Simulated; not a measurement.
Input of the run:

```yaml
crystal:
  lattice:
    - [2.3988000139, 1.3849478338, 4.4627087]
    - [-2.3988000139, 1.3849478338, 4.4627087]
    - [0.0, -2.7698956675, 4.4627087]
  atoms:
    - { symbol: Al, position: [0.69319815, 0.69319815, 0.69319815] }
    - { symbol: Al, position: [0.30680185, 0.30680185, 0.30680185] }
    - { symbol: Al, position: [0.5, 0.5, 0.5] }
    - { symbol: Al, position: [0.0, 0.0, 0.0] }
    - { symbol: O, position: [0.10797252, 0.39603771, 0.72036147] }
    - { symbol: O, position: [0.27963853, 0.89202748, 0.60396229] }
    - { symbol: O, position: [0.60396229, 0.27963853, 0.89202748] }
    - { symbol: O, position: [0.39603771, 0.72036147, 0.10797252] }
    - { symbol: O, position: [0.72036147, 0.10797252, 0.39603771] }
    - { symbol: O, position: [0.89202748, 0.60396229, 0.27963853] }
hamiltonian:
  xc: pbe
  pseudopotentials: { kind: paw }
kpoints:
  mp_grid: { grid: [7, 7, 7] }
  band_path:
    path:
      - [[0.0, 0.0, 0.0], [0.5, 0.0, 0.0], [0.5, 0.2308730922, -0.2308730922]]
      - [[0.7691269078, 0.5, 0.2308730922], [0.5, 0.5, 0.5], [0.0, 0.0, 0.0], [0.3654365461, 0.0, -0.3654365461]]
      - [[0.6345634539, 0.3654365461, 0.0], [0.5, 0.5, 0.0], [0.6345634539, 0.6345634539, 0.2308730922], [0.5, 0.5, 0.5]]
      - [[0.5, 0.0, 0.0], [0.7691269078, 0.3654365461, 0.3654365461]]
    npoints: 10
scf:
  occupations: { method: fermi_dirac, width: 0.05 }
  n_extra_bands: 25
output:
  forces: true
  stress: true
  eigenvalues: true
  fatbands: false
```

System: Al2O3, space group R-3 (No. 148), 10 atoms in the primitive cell.

Computed with an electronic-structure code: PBE, built-in PAW, no spin polarisation, no spin-orbit coupling, 7×7×7 k mesh, 420 eV cutoff.

Predict the main features of the band structure and density of states. The path is Γ–L–B1|B–Z–Γ–X|Q–F–P1–Z|L–P.

The bands leave a gap. The gap along this path is 6.06 eV, from the valence-band top between Γ and X to the conduction-band bottom at Γ; the smallest direct gap, at Γ, is only slightly larger at 6.09 eV. At Γ the top valence band lies only 0.02 eV lower. The top valence band spans 0.4 eV and the lowest conduction band 3.5 eV. The direct gaps are 6.09 eV at Γ, 9.86 eV at P1 and 9.38 eV at L. Within the window shown, the tallest peak of the filled states lies 1.0 eV under the valence-band top, at about 9.5 states per eV and cell.

LDA, GGA and most meta-GGA functionals understate gaps. The cell is at 8 GPa in this functional. The usual form of Al2O3 is corundum. In reduced coordinates of the cell that was run, L is (0.5, 0, 0), B1 is (0.5, 0.231, −0.231), B is (0.769, 0.5, 0.231), Z is (0.5, 0.5, 0.5), X is (0.365, 0, −0.365), Q is (0.635, 0.365, 0), F is (0.5, 0.5, 0), P1 is (0.635, 0.635, 0.231) and P is (0.769, 0.365, 0.365).

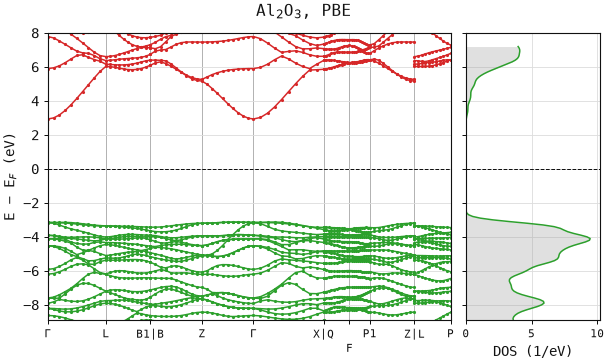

Band structure and density of states. Energies are counted from the Fermi level. The DOS curve is built from the levels of the k mesh with Gaussians 0.55 eV wide, which also blur the band edges; ripples of that width can come from the mesh.

Cost: a run of the PBE band structure behind this (10 atoms in its input) took 12 s of wall time on 4 threads of Arm Neoverse N1. The command was `dft run input.yaml --threads 4 --pin off --max-ram 11264MiB --backend cpu --events-out ev --progress --plain --runs-dir out`. The host was shared with other jobs. The program was a development build.
